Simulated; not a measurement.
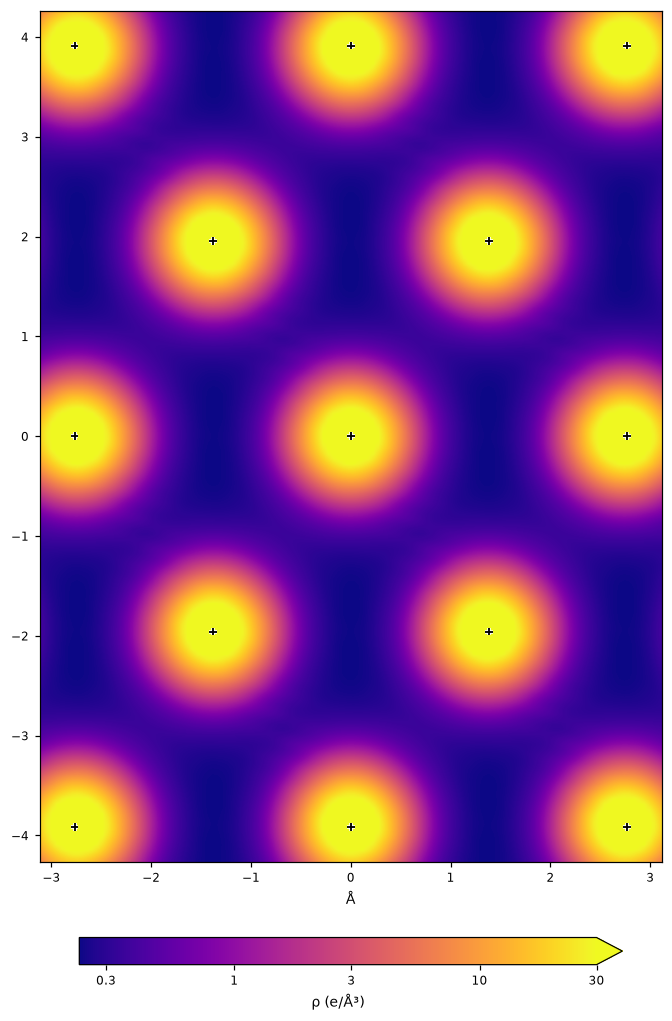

The valence electron density on a plane through atoms (crosses mark nuclei in the plane).

Theory: Kohn-Sham DFT of a periodic cell, PBEsol0, built-in PAW.

Candidates:
A. Ni, a = 2.77 Å, b = 2.77 Å, c = 2.77 Å, α = 90.00°, β = 90.00°, γ = 90.00°. Space group Im-3m; a cell that goes back to a database of computed crystals (as listed there, or changed since), not necessarily the ambient phase; computed pressure about −7 GPa in this cell; spin-polarised.
B. In, a = 3.18 Å, b = 3.18 Å, c = 4.98 Å, α = 90.00°, β = 90.00°, γ = 90.00°. Space group I4/mmm.

Which candidate gave the map?

Candidate A: Ni on the (101̄) plane of the conventional cell, which holds Ni. Ni–Ni (2.40 Å): ρ at the midpoint is about 0.35 e/Å³.

Of two timed runs behind this, the shorter needed 19 s of wall time and the longer 65 s, on one NVIDIA H100 GPU, with 2 threads of AMD EPYC 7R13 (Zen 3). The hosts were shared with other jobs. The program was a development build.
